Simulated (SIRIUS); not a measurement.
## A series of single points on PbF₂

System: PbF₂ (3 atoms in the cell).
Method: Kohn-Sham DFT of a periodic cell, PBEsol, dojo-sr-pbesol-0.4.1-standard, no spin polarisation (SIRIUS 7.10.0).

The 7 runs differ only in the geometry, by an even scaling of the cell at fixed fractional positions. The structure derives from an entry of the Crystallography Open Database.

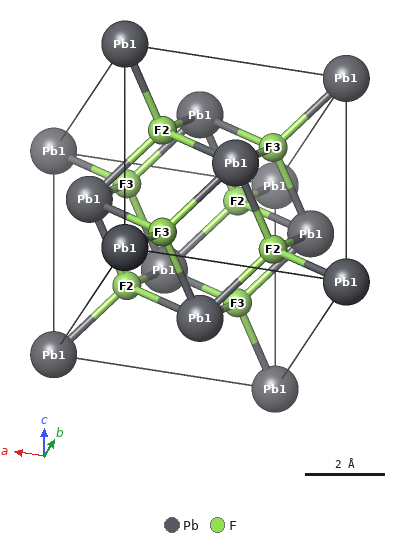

Figure 1. The structure of run 4 (ball-and-stick view of the cell 4 times as large as that of the calculation, set on its symmetry axes, seen at an oblique angle; atoms are numbered from 1 in the order of the input). An atom can appear more than once, as a periodic image.

### Input of run 4
```
{
  "control": {
    "processing_unit": "cpu",
    "verbosity": 2,
    "num_bands_to_print": 22,
    "print_forces": true,
    "print_stress": true
  },
  "parameters": {
    "electronic_structure_method": "pseudopotential",
    "xc_functionals": ["XC_GGA_X_PBE_SOL", "XC_GGA_C_PBE_SOL"],
    "gk_cutoff": 9.2,
    "pw_cutoff": 18.4,
    "ngridk": [8, 8, 8],
    "shiftk": [0, 0, 0],
    "smearing": "fermi_dirac",
    "smearing_width": 0.0018374661,
    "num_bands": 22,
    "num_mag_dims": 0,
    "num_dft_iter": 100,
    "energy_tol": 1e-08,
    "density_tol": 1e-06
  },
  "iterative_solver": {
    "type": "davidson",
    "min_tolerance": 1e-09,
    "tolerance_scale": [0.1, 0.25]
  },
  "mixer": {
    "type": "anderson",
    "beta": 0.7,
    "max_history": 8
  },
  "settings": {
    "tol_ne": 1e-10,
    "pseudo_grid_cutoff": 6.5
  },
  "unit_cell": {
    "lattice_vectors": [
      [0.0, 5.600505726508, 5.600505726508],
      [5.600505726508, 0.0, 5.600505726508],
      [5.600505726508, 5.600505726508, 0.0]
    ],
    "atom_coordinate_units": "lattice",
    "atom_types": ["Pb", "F"],
    "atom_files": {
      "Pb": "Pb.json",
      "F": "F.json"
    },
    "atoms": {
      "Pb": [
        [0.0, 0.0, 0.0]
      ],
      "F": [
        [0.75, 0.75, 0.75],
        [0.25, 0.25, 0.25]
      ]
    }
  }
}
```

Command:
```bash
upf_to_json Pb.upf
upf_to_json F.upf
OMP_NUM_THREADS=1 sirius.scf --input=sirius.json --output=out.json --task=0
```

Lattice vectors (Å) and fractional positions of run 4:
```
   0.000000    2.963660    2.963660
   2.963660    0.000000    2.963660
   2.963660    2.963660    0.000000
Pb  0.000000  0.000000  0.000000
F   0.750000  0.750000  0.750000
F   0.250000  0.250000  0.250000
```

Run 2 differs from it as follows:
```diff
-      [0.0, 5.600505726508, 5.600505726508],
-      [5.600505726508, 0.0, 5.600505726508],
-      [5.600505726508, 5.600505726508, 0.0]
+      [0.0, 5.524813938059, 5.524813938059],
+      [5.524813938059, 0.0, 5.524813938059],
+      [5.524813938059, 5.524813938059, 0.0]
```

### Results, with one run withheld

| run | volume per atom (Å³) | free energy per atom, from the lowest run given (meV) | pressure (GPa) | gap on the mesh (eV) |
| --- | --- | --- | --- | --- |
| 1 | 16.313 | 9.72 | 4.12 | 4.29 |
| 2 | 16.660 | ? | ? | ? |
| 3 | 17.007 | 0.00 | 0.49 | 4.31 |
| 4 | 17.354 | 0.60 | −1.03 | 4.32 |
| 5 | 17.701 | 4.31 | −2.38 | 4.32 |
| 6 | 18.048 | 10.77 | −3.58 | 4.32 |
| 7 | 18.395 | 19.69 | −4.65 | 4.31 |

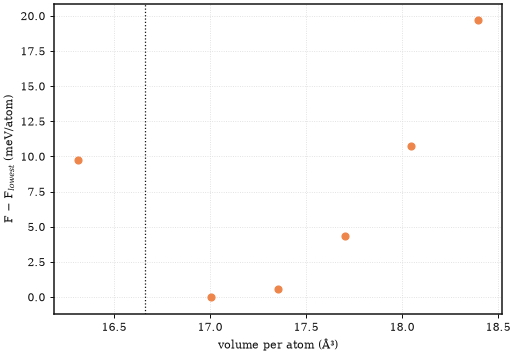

Figure 2. Free energy per atom of the runs given; the dotted line marks run 2.

Estimate the energy of run 2 from the others.

A cubic polynomial in V^(−2/3) (the Birch–Murnaghan form), fitted to the 6 runs given, misses them by under 0.01 meV per atom. With x = V^(−2/3) − 0.14866 Å⁻², it reads F = 1.3007 − 1536.5 x + 3.9965e+05 x² + 1.1147e+06 x³ (meV per atom). At run 2 it gives 2.89 meV per atom, and the run itself gives 2.89. The slope of the fit gives a pressure −dF/dV of 2.21 GPa there, and the run prints 2.20 GPa. The fit has its minimum at 17.116 Å³ per atom, where V d²F/dV² gives 76.6 GPa: the bulk modulus at this level, since symmetry fixes the shape and the positions.

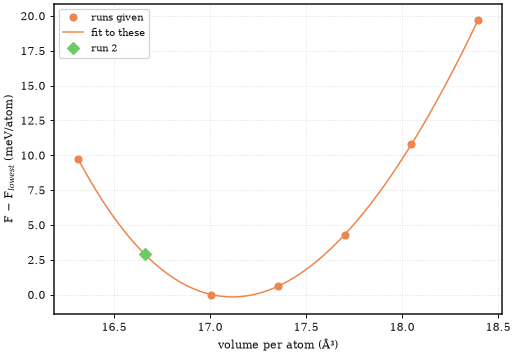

Figure 3. The fit and the withheld run.

### Some lines of the output (run 2)
```
[...]
[find] band gap (eV)                  :       4.30436674
[find] Efermi                         :       0.26912774
[find] Total energy                   :    -119.47304225 (Ha),    -238.94608450 (Ry)
[find] Free energy (E-TS)             :    -119.47304225 (Ha),    -238.94608450 (Ry)
[find] band gap (eV)                  :       4.30401114
[find] Efermi                         :       0.30262396
[find] Total energy                   :    -119.47304226 (Ha),    -238.94608452 (Ry)
[find] Free energy (E-TS)             :    -119.47304226 (Ha),    -238.94608452 (Ry)
[find] band gap (eV)                  :       4.30411269
[find] Efermi                         :       0.30262147
[find] band gap (eV)                  :       4.30410316
[find] Efermi                         :       0.30262163
[find] band gap (eV)                  :       4.30406771
[find] Efermi                         :       0.30262236
```

Notes: Spin–orbit coupling is left out, which matters for Pb.

Timing: 7 timed runs behind this (PBEsol single point; inputs of 3 atoms) took 66 to 86 s of wall time each (median 83 s), on one thread of Arm Neoverse V1. The hosts were shared with other jobs.
